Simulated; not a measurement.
## WN$_{2}$: single-point calculation

The run: single-point calculation of WN$_{2}$ (P6₃/mmc, 6 atoms in the cell). Method and program: DFT, PBE, plane waves, PAW, spin-orbit coupling.

The structure derives from a Materials Project entry. Figures and captions count atoms from 1; the log counts them from 0 in places.

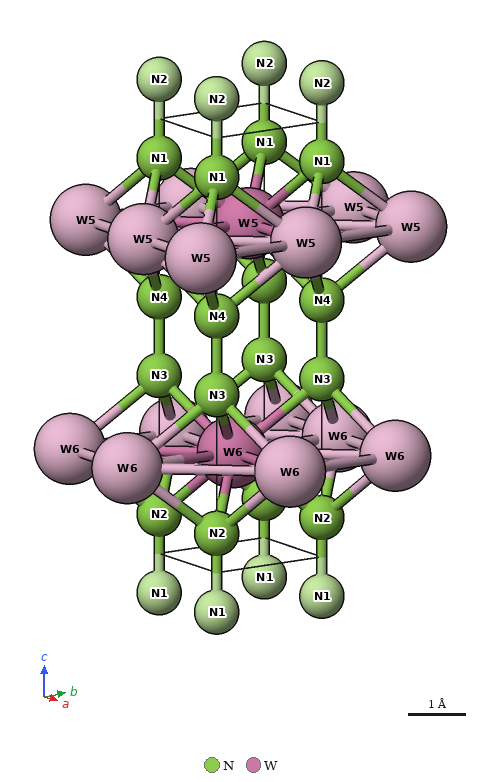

Fig. 1: The structure (ball-and-stick view of the cell of the calculation, seen slightly off an axis; neighbours outside the cell are drawn fainter; atoms are numbered from 1 in the order of the input).

Input
```yaml
crystal:
  lattice:
    - [2.922557637127, 2.886744879084e-11, 0.0]
    - [-1.461278818589, 2.531009157762, 0.0]
    - [0.0, 0.0, 7.7613956545]
  atoms:
    - { symbol: "N", position: [0.0, 0.0, 0.9095909] }
    - { symbol: "N", position: [0.0, 0.0, 0.0904091] }
    - { symbol: "N", position: [0.0, 0.0, 0.4095909] }
    - { symbol: "N", position: [0.0, 0.0, 0.5904091] }
    - { symbol: W, position: [0.3333333333333, 0.6666666666667, 0.75] }
    - { symbol: W, position: [0.6666666666667, 0.3333333333333, 0.25] }
  symmetry: { detect: false }
basis:
  ecutwfc: 420
  ecutrho_ratio: 4
  precision: f64
kpoints:
  mp_grid: { grid: [10, 10, 4] }
hamiltonian:
  xc: pbe
scf:
  occupations: { method: gaussian, width: 0.05 }
  eigensolver: { kind: davidson }
  algorithm: density_mixing
output:
  forces: true
  stress: true
  write_density: true
  write_potential: true
  elf: true
  volumetric_format: npy
magnetization:
  noncollinear: true
  spin_orbit: true
```

Run on 8 threads of Intel Xeon (Sapphire Rapids), 32 GiB of memory available, shared host.

Launched with:
```bash
dft run input.yaml --threads 8 --pin off --max-ram 15360MiB --backend cpu --events-out ev --progress --plain --runs-dir out
```

Log
```
Engine: dft, x86_64-unknown-linux-gnu
Pseudopotentials: kind: paw_fr
Pseudopotential: N, paw_fr, valence charge 5, recommended cutoff 420 eV (normal), N.paw#standard-fr
Pseudopotential: W, paw_fr, valence charge 14, recommended cutoff 420 eV (normal), W.paw#standard-fr
Functional definition: PBE
  parameter kappa = 0.804
  parameter beta = 0.06672455060314922
  exchange = pbe_x(kappa = kappa, mu = beta*pi^2/3)
  correlation = pbe_c(beta = beta)
non-collinear run that drives no moment, with spin-orbit: no starting moment large enough to seed its density (crystal.atoms[].spin), no starting occupations that ask for one, no magnetisation constraint and no magnetic field, so the semilocal B_xc is pinned to zero
Crystal: 6 atoms, lattice volume = 57.411 Å³
Basis set: ecut = 420 eV, 1117 PW (Γ), exchange–correlation on 40×40×108 points (8 copies of the dense FFT grid, shifted against one another)
Bands: 60, of which v1, the nominal top of the filled ones, is band 48 counted from 1 (47 counted from 0)
Symmetry: 1 space group operations
k-points: 400
Projection manifold: j_resolved (fully-relativistic pseudo-atomic orbitals)
Non-local potential: N, projectors of the file, l = 0: 2, l = 1: 4, l = 2: 2
Non-local potential: W, projectors of the file, l = 0: 3, l = 1: 4, l = 2: 4, l = 3: 2
PAW form: soft (Blöchl's): semilocal exchange-correlation on the pseudo side does not see the compensation charge
PAW one-centre angular grid: N, 110 points (default); XC on 64 Gauss nodes
PAW one-centre angular grid: W, 590 points (default); XC on 64 Gauss nodes
Initial density: superposition of atomic densities (chi_scale 0.1, normalization cell, long waves kept (reshape's long-wave potential 0.00 eV rms))
Initial wavefunctions: pseudopotential atomic-orbital guess
Functional: x = pbe(κ = 0.804, μ = 0.2195149727645171), c = pbe(β = 0.06672455060314922)
SCF iter   1: F=—  HF=-22357.730704 eV  |F-HF|=—  |Δ(HF+E_count)|=         —  Δρ=1.05e-1  dr2=4.74e0  dr2_m=1.01e-8 (ungated)  ethr=1.00e-1  |M|=7.26e-7 ∫|m|=3.80e-4 μB  |m|>n=0.0e0 m-floor=0.0e0 τ_xc=0.0e0  β_m=0.30  ⟨swp⟩=3.0  Hψ=88496  notcnv=0
preconditioner: auto → Resta (q_TF=auto, 2.648 Å⁻¹)  ε∞=6.7  [insulator: Δε(μ)=1.534 eV  Ē_g=11.596 eV  σ=0.050 eV  W_gap=1.00  n_scr=24 (ndim 8)  ℏωp=27.7 eV  f_vac=0.000  D(μ)=0.00/eV (n_scr^D=0)  ε∞_Penn≈6.7]
spin=Noncollinear: Resta preconditioning applied to the charge; magnetization (m_x, m_y, m_z) channels mix plain (no charge-response kernel on spin).
SCF iter   2: F=—  HF=-22356.872654 eV  |F-HF|=—  |Δ(HF+E_count)|=   8.58e-1  Δρ=6.64e-2  dr2=1.85e0  dr2_m=5.54e-9 (ungated)  ethr=9.88e-3  |M|=7.92e-7 ∫|m|=2.43e-4 μB  |m|>n=0.0e0 m-floor=0.0e0 τ_xc=0.0e0  β_m=0.52  ⟨swp⟩=2.1  Hψ=48093  notcnv=0
SCF iter   3: F=—  HF=-22356.445684 eV  |F-HF|=—  |Δ(HF+E_count)|=   4.27e-1  Δρ=1.97e-2  dr2=2.70e-1  dr2_m=8.30e-9 (ungated)  ethr=3.86e-3  |M|=6.79e-7 ∫|m|=1.06e-4 μB  |m|>n=0.0e0 m-floor=0.0e0 τ_xc=0.0e0  β_m=0.76  ⟨swp⟩=3.5  Hψ=61993  notcnv=0  defer=76
SCF iter   4: F=—  HF=-22356.418096 eV  |F-HF|=—  |Δ(HF+E_count)|=   2.76e-2  Δρ=1.01e-2  dr2=7.14e-2  dr2_m=1.23e-8 (ungated)  ethr=5.63e-4  |M|=7.92e-8 ∫|m|=3.05e-5 μB  |m|>n=0.0e0 m-floor=0.0e0 τ_xc=0.0e0  β_m=0.79  ⟨swp⟩=4.3  Hψ=66270  notcnv=0  defer=38
iter 5 solved again at ethr=4.79e-6 eV; its pass at ethr=1.49e-4 eV (dr2=2.30e-3 eV) is discarded
SCF iter   5: F=—  HF=-22356.406627 eV  |F-HF|=—  |Δ(HF+E_count)|=   1.15e-2  Δρ=1.73e-3  dr2=2.33e-3  dr2_m=2.07e-10 (ungated)  ethr=4.79e-6  |M|=2.65e-8 ∫|m|=6.23e-6 μB  |m|>n=0.0e0 m-floor=0.0e0 τ_xc=0.0e0  β_m=0.89  ⟨swp⟩=2.8  Hψ=104781  notcnv=0
SCF iter   6: F=—  HF=-22356.407685 eV  |F-HF|=—  |Δ(HF+E_count)|=   1.06e-3  Δρ=6.75e-4  dr2=3.99e-4  dr2_m=9.90e-11 (ungated)  ethr=4.79e-6  |M|=9.16e-9 ∫|m|=3.83e-6 μB  |m|>n=0.0e0 m-floor=0.0e0 τ_xc=0.0e0  β_m=0.95  ⟨swp⟩=3.0  Hψ=47897  notcnv=0
SCF iter   7: F=—  HF=-22356.407746 eV  |F-HF|=—  |Δ(HF+E_count)|=   6.14e-5  Δρ=9.24e-5  dr2=4.99e-6  dr2_m=5.57e-12 (ungated)  ethr=8.31e-7  |M|=2.70e-9 ∫|m|=9.35e-7 μB  |m|>n=0.0e0 m-floor=0.0e0 τ_xc=0.0e0  β_m=0.97  ⟨swp⟩=3.5  Hψ=51284  notcnv=0
SCF iter   8: F=—  HF=-22356.407748 eV  |F-HF|=—  |Δ(HF+E_count)|=   1.79e-6  Δρ=2.95e-5  dr2=6.37e-7  dr2_m=2.93e-13 (ungated)  ethr=1.04e-8  |M|=2.22e-9 ∫|m|=2.85e-7 μB  |m|>n=0.0e0 m-floor=0.0e0 τ_xc=0.0e0  β_m=0.84  ⟨swp⟩=3.5  Hψ=56462  notcnv=0
SCF iter   9: F=-22356.407748 eV  HF=-22356.407748 eV  |F-HF|=4.62e-8  |Δ(HF+E_count)|=   7.12e-8  Δρ=9.09e-6  dr2=5.93e-8  dr2_m=6.24e-14 (ungated)  ethr=1.33e-9  |M|=2.59e-10 ∫|m|=1.10e-7 μB  |m|>n=0.0e0 m-floor=0.0e0 τ_xc=0.0e0  ⟨swp⟩=3.3  Hψ=50813  notcnv=0
SCF 1 converged in 9 iterations: F = -22356.407748 eV  dr2 = 5.93e-8
  Residual-converged pass: ⟨swp⟩=7.1  Hψ=116015  notcnv=0  max |occ|·‖R‖ = 1.0e-8 eV (tolerance 1.0e-8 eV)  dr2=5.67e-8  dr2_m=6.26e-14 (ungated)  dr2_onsite=1.59e-9  max |Δocc| = 1.6e-82
  greatest PAW one-centre occupation: 1.000 electrons in one spin orbital (limit 2), on the W atom at site 5 (counted from 0), in its partial waves of l = 0
SCF converged after 9 iterations
Magnetization: |M| = 0.0000 μB,  M = (+0.0000, -0.0000, -0.0000) μB
Absolute magnetization: 0.0000 μB (∫|m|, with the PAW one-centre terms)
  site 0: m = (-0.0000, +0.0000, +0.0000) μB, |m| = 0.0000 μB  (R = 0.58 Å)
  site 1: m = (-0.0000, -0.0000, +0.0000) μB, |m| = 0.0000 μB  (R = 0.58 Å)
  site 2: m = (-0.0000, +0.0000, -0.0000) μB, |m| = 0.0000 μB  (R = 0.58 Å)
  site 3: m = (-0.0000, +0.0000, +0.0000) μB, |m| = 0.0000 μB  (R = 0.58 Å)
  site 4: m = (+0.0000, +0.0000, +0.0000) μB, |m| = 0.0000 μB  (R = 0.86 Å)
  site 5: m = (+0.0000, -0.0000, +0.0000) μB, |m| = 0.0000 μB  (R = 0.86 Å)
Free energy (F): -22356.407748 eV
Harris-Foulkes:  -22356.407748 eV  (|F-HF|=4.62e-8)
Internal energy: -22356.407748 eV  (E = F + TS)
E sigma→0 (E₀):  -22356.407748 eV
Fermi energy:    18.179281 eV
--- Per-component energies (eV) ---
  E_band       = -179.203281
  E_kinetic    = 1432.115235
  E_local      = -2117.346197  (includes V_loc(G=0)·N_el)
  E_nonlocal   = 170.355126
  E_hartree    = 721.619582
  E_xc         = -774.439559
  E_vxc        = -784.110343  (∫ρ·V_xc dr)
  E_paw        = -17674.977950  (= ΣΔE_a)
  E_vpaw       = -323.452527  (= ΣTr[D̂ρ^β])
  E_aug_tail   = 0.000301  (compensation charges beyond the density's cutoff)
  E_ewald      = -4113.734287
  E_smearing   = -0.000000  (= −TS)
  E_closure    = -0.000000  (closes the sum)
  Σ components = -22356.407748   (vs F -22356.407748, Δ=0.00e0)
--- Forces (eV/Å), atoms counted from 1 ---
  atom   1  N     -0.00000008    -0.00000002     0.05129643
  atom   2  N     -0.00000009    -0.00000011    -0.05131071
  atom   3  N     -0.00000018    -0.00000008     0.05132631
  atom   4  N     -0.00000001    -0.00000006    -0.05136508
  atom   5  W     -0.00000000     0.00000003    -0.00017383
  atom   6  W      0.00000006     0.00000001     0.00005530
  max |Σ_I F_I| component: 1.72e-4 eV/Å
--- Stress (GPa, compression-positive) ---
        2.707028       0.000000      -0.000000
        0.000000       2.707028       0.000000
       -0.000000       0.000000       3.925681
  P = ⅓ Tr σ = 3.1132 GPa (31.132 kbar)
--- Band table (eV; the first three rows and the last of 400) ---
  k-point 0: bands = ["-56.8139", "-56.8139", "-56.8136", "-56.8136", "-28.1566", "-28.1566", "-28.1527", "-28.1527", "-18.4881", "-18.4881", "-18.4509", "-18.4509", "-18.2281", "-18.2281", "-18.2279", "-18.2279", "-3.1358", "-3.1358", "-2.1242", "-2.1242", "1.8516", "1.8516", "5.7947", "5.7947", "6.4717", "6.4717", "11.4900", "11.4900", "11.6124", "11.6124", "11.9208", "11.9208", "12.5649", "12.5649", "12.6306", "12.6306", "13.2041", "13.2041", "13.5132", "13.5132", "14.4870", "14.4870", "15.4609", "15.4609", "15.6621", "15.6621", "16.7420", "16.7420", "18.8437", "18.8437", "19.3195", "19.3195", "20.3793", "20.3793", "20.7686", "20.7686", "21.2011", "21.2011", "21.6403", "21.6403"]
  k-point 1: bands = ["-56.8138", "-56.8138", "-56.8136", "-56.8136", "-28.1560", "-28.1560", "-28.1533", "-28.1533", "-18.4827", "-18.4827", "-18.4564", "-18.4564", "-18.2280", "-18.2280", "-18.2279", "-18.2279", "-3.0193", "-3.0193", "-2.3186", "-2.3186", "2.2493", "2.2493", "4.5649", "4.5649", "7.8169", "7.8169", "11.0569", "11.0569", "11.5764", "11.5764", "11.6943", "11.6943", "12.2483", "12.2483", "12.3012", "12.3012", "13.7305", "13.7305", "13.8983", "13.8983", "15.1365", "15.1365", "15.2037", "15.2037", "15.3060", "15.3060", "16.5738", "16.5738", "19.1562", "19.1562", "19.4794", "19.4794", "20.2122", "20.2122", "20.4531", "20.4531", "21.2518", "21.2518", "21.8026", "21.8026"]
  k-point 2: bands = ["-56.8137", "-56.8137", "-56.8137", "-56.8137", "-28.1547", "-28.1547", "-28.1547", "-28.1547", "-18.4696", "-18.4696", "-18.4696", "-18.4696", "-18.2280", "-18.2280", "-18.2280", "-18.2280", "-2.7048", "-2.7048", "-2.7047", "-2.7047", "3.2447", "3.2447", "3.2448", "3.2448", "9.4862", "9.4862", "9.4863", "9.4863", "11.8334", "11.8334", "11.8334", "11.8334", "11.9347", "11.9347", "11.9347", "11.9347", "14.5424", "14.5424", "14.5424", "14.5424", "14.5878", "14.5878", "14.5879", "14.5879", "16.0322", "16.0322", "16.0323", "16.0323", "19.8076", "19.8076", "19.8076", "19.8076", "19.8418", "19.8418", "19.8418", "19.8418", "21.5155", "21.5155", "21.5155", "21.5155"]
  k-point 399: bands = ["-56.7984", "-56.7984", "-56.7982", "-56.7982", "-28.2016", "-28.2016", "-28.1981", "-28.1981", "-18.5303", "-18.5303", "-18.5145", "-18.5145", "-18.3788", "-18.3788", "-18.3676", "-18.3676", "-2.6908", "-2.6908", "-2.1812", "-2.1812", "2.7508", "2.7508", "4.6599", "4.6599", "7.9410", "7.9410", "10.6160", "10.6160", "10.6453", "10.6453", "11.4569", "11.4569", "11.9267", "11.9267", "12.0550", "12.0550", "13.1141", "13.1141", "14.2043", "14.2043", "14.8604", "14.8604", "14.9477", "14.9477", "15.5189", "15.5189", "16.1571", "16.1571", "19.4419", "19.4419", "19.8305", "19.8305", "20.4588", "20.4588", "20.7305", "20.7305", "21.3425", "21.3425", "21.8088", "21.8088"]
```

File v_z.tsv
```
# z_ang	v_es[eV]	v_tot[eV]	b_x[eV]	b_y[eV]	b_z[eV]
# format = dft-planar-average/11
# xc	pbe
# density_cutoff_ev	1680
# datasets	N=:simpson_from_first_knot:soft	W=:simpson_from_first_knot:soft
# lattice	2.922557637	0.000000000	0.000000000
# lattice	-1.461278819	2.531009158	0.000000000
# lattice	0.000000000	0.000000000	7.761395655
# sites	6
# site	7	0.000000000	0.000000000	7.059694859
# site	7	0.000000000	0.000000000	0.701700796
# site	7	0.000000000	0.000000000	3.178997031
# site	7	0.000000000	0.000000000	4.582398623
# site	74	-0.000000000	1.687339439	5.821046741
# site	74	1.461278819	0.843669719	1.940348914
0.000000	1.727794e1	7.970271e0	0.000000e0	0.000000e0	0.000000e0
0.143730	1.624743e1	6.676644e0	0.000000e0	0.000000e0	0.000000e0
0.287459	1.395168e1	3.657700e0	0.000000e0	0.000000e0	0.000000e0
0.431189	1.142094e1	2.125965e-1	0.000000e0	0.000000e0	0.000000e0
0.574918	9.391907e0	-2.660384e0	0.000000e0	0.000000e0	0.000000e0
0.718648	8.252303e0	-4.444252e0	0.000000e0	0.000000e0	0.000000e0
0.862377	7.878685e0	-5.223786e0	0.000000e0	0.000000e0	0.000000e0
1.006107	7.710191e0	-5.644766e0	0.000000e0	0.000000e0	0.000000e0
1.149836	6.914614e0	-6.676639e0	0.000000e0	0.000000e0	0.000000e0
1.293566	5.111394e0	-8.847035e0	0.000000e0	0.000000e0	0.000000e0
1.437295	2.336474e0	-1.220189e1	0.000000e0	0.000000e0	0.000000e0
1.581025	-7.822818e-1	-1.602130e1	0.000000e0	0.000000e0	0.000000e0
1.724755	-3.204144e0	-1.904488e1	0.000000e0	0.000000e0	0.000000e0
1.868484	-4.486380e0	-2.068913e1	0.000000e0	0.000000e0	0.000000e0
2.012214	-4.486382e0	-2.068913e1	0.000000e0	0.000000e0	0.000000e0
2.155943	-3.204151e0	-1.904489e1	0.000000e0	0.000000e0	0.000000e0
2.299673	-7.822928e-1	-1.602131e1	0.000000e0	0.000000e0	0.000000e0
2.443402	2.336459e0	-1.220191e1	0.000000e0	0.000000e0	0.000000e0
2.587132	5.111375e0	-8.847055e0	0.000000e0	0.000000e0	0.000000e0
2.730861	6.914591e0	-6.676663e0	0.000000e0	0.000000e0	0.000000e0
2.874591	7.710163e0	-5.644792e0	0.000000e0	0.000000e0	0.000000e0
3.018321	7.878653e0	-5.223815e0	0.000000e0	0.000000e0	0.000000e0
3.162050	8.252269e0	-4.444282e0	0.000000e0	0.000000e0	0.000000e0
3.305780	9.391873e0	-2.660414e0	0.000000e0	0.000000e0	0.000000e0
3.449509	1.142091e1	2.125636e-1	0.000000e0	0.000000e0	0.000000e0
3.593239	1.395164e1	3.657661e0	0.000000e0	0.000000e0	0.000000e0
3.736968	1.624739e1	6.676595e0	0.000000e0	0.000000e0	0.000000e0
3.880698	1.727790e1	7.970210e0	0.000000e0	0.000000e0	0.000000e0
4.024427	1.624738e1	6.676582e0	0.000000e0	0.000000e0	0.000000e0
4.168157	1.395162e1	3.657636e0	0.000000e0	0.000000e0	0.000000e0
4.311886	1.142088e1	2.125302e-1	0.000000e0	0.000000e0	0.000000e0
4.455616	9.391843e0	-2.660451e0	0.000000e0	0.000000e0	0.000000e0
4.599346	8.252239e0	-4.444318e0	0.000000e0	0.000000e0	0.000000e0
4.743075	7.878625e0	-5.223847e0	0.000000e0	0.000000e0	0.000000e0
4.886805	7.710140e0	-5.644818e0	0.000000e0	0.000000e0	0.000000e0
5.030534	6.914575e0	-6.676681e0	0.000000e0	0.000000e0	0.000000e0
5.174264	5.111367e0	-8.847065e0	0.000000e0	0.000000e0	0.000000e0
5.317993	2.336458e0	-1.220191e1	0.000000e0	0.000000e0	0.000000e0
5.461723	-7.822880e-1	-1.602131e1	0.000000e0	0.000000e0	0.000000e0
5.605452	-3.204141e0	-1.904488e1	0.000000e0	0.000000e0	0.000000e0
5.749182	-4.486369e0	-2.068912e1	0.000000e0	0.000000e0	0.000000e0
5.892912	-4.486364e0	-2.068911e1	0.000000e0	0.000000e0	0.000000e0
6.036641	-3.204126e0	-1.904486e1	0.000000e0	0.000000e0	0.000000e0
6.180371	-7.822622e-1	-1.602128e1	0.000000e0	0.000000e0	0.000000e0
6.324100	2.336495e0	-1.220187e1	0.000000e0	0.000000e0	0.000000e0
6.467830	5.111417e0	-8.847011e0	0.000000e0	0.000000e0	0.000000e0
6.611559	6.914638e0	-6.676613e0	0.000000e0	0.000000e0	0.000000e0
6.755289	7.710216e0	-5.644738e0	0.000000e0	0.000000e0	0.000000e0
6.899018	7.878710e0	-5.223756e0	0.000000e0	0.000000e0	0.000000e0
7.042748	8.252327e0	-4.444221e0	0.000000e0	0.000000e0	0.000000e0
7.186477	9.391929e0	-2.660354e0	0.000000e0	0.000000e0	0.000000e0
7.330207	1.142096e1	2.126228e-1	0.000000e0	0.000000e0	0.000000e0
7.473937	1.395169e1	3.657720e0	0.000000e0	0.000000e0	0.000000e0
7.617666	1.624743e1	6.676654e0	0.000000e0	0.000000e0	0.000000e0
```

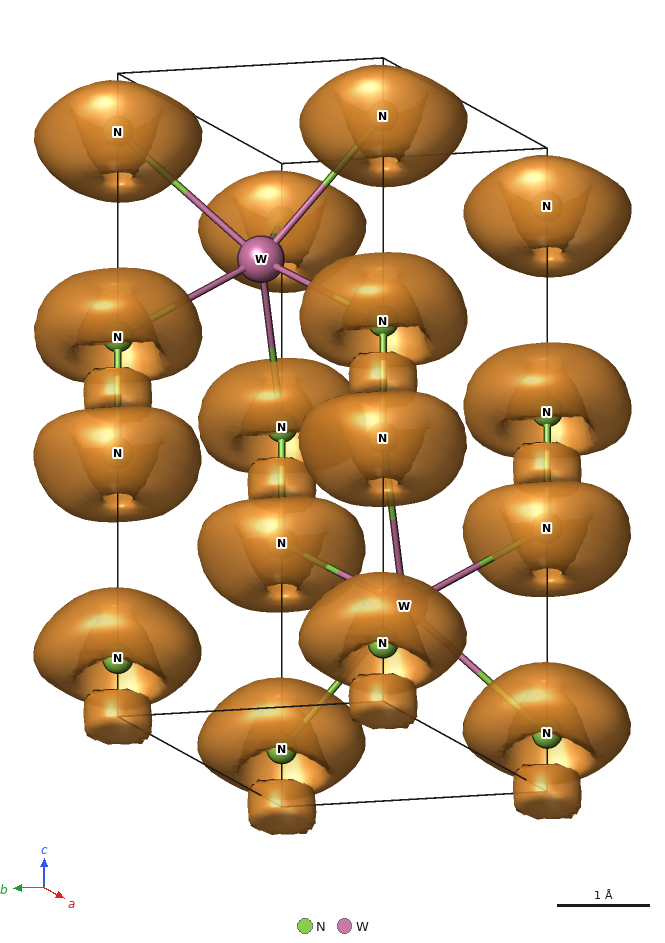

Fig. 2: Isosurface of the ELF at 0.7 (orange), seen at an oblique angle. Core shells and regions of very low density are left out. Sticks mark near contacts. The outline is the cell set on symmetry axes. W–N (2.09 Å): the ELF is about 0.25 at the midpoint. The fields are those of the smooth PAW valence density.

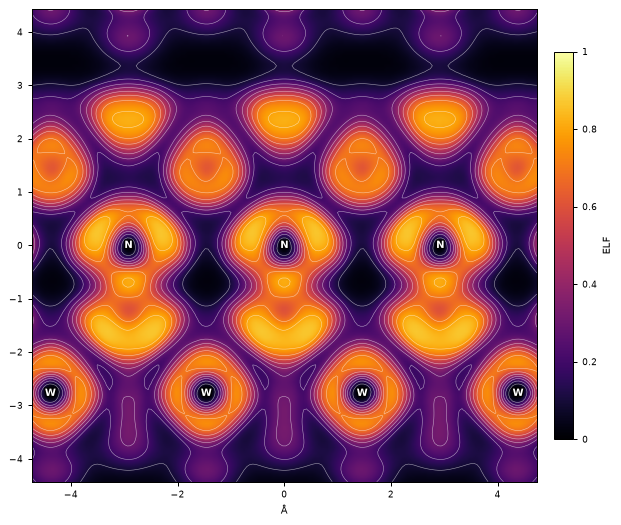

Fig. 3: ELF on the (101) plane of the conventional cell. The section cuts through N and W sites. W–W (2.92 Å): the ELF is about 0.30 at the midpoint. The strong features right at W lie inside the PAW spheres (semicore, d or f shells) and say nothing about bonding.

Results in brief

```csv
quantity,value
outcome,converged
space group (tolerance 0.01 Å),P6₃/mmc (194)
electrons treated,48
free energy,−22356.4077 eV
Fermi energy,18.179 eV
gap on the k-point mesh,1.33 eV
net moment of the cell,0.00 μB
integrated absolute moment,0.00 μB
pressure,3.11 GPa
largest force (length of the vector),0.051 eV/Å
wall time,59 s (CPU time 7.7 min)
peak memory,1.8 GiB
```

Settings chosen away from the usual ones: crystal.symmetry = {"detect": false}, scf.eigensolver.kind = "davidson", basis.precision = "f64", scf.algorithm = "density_mixing".
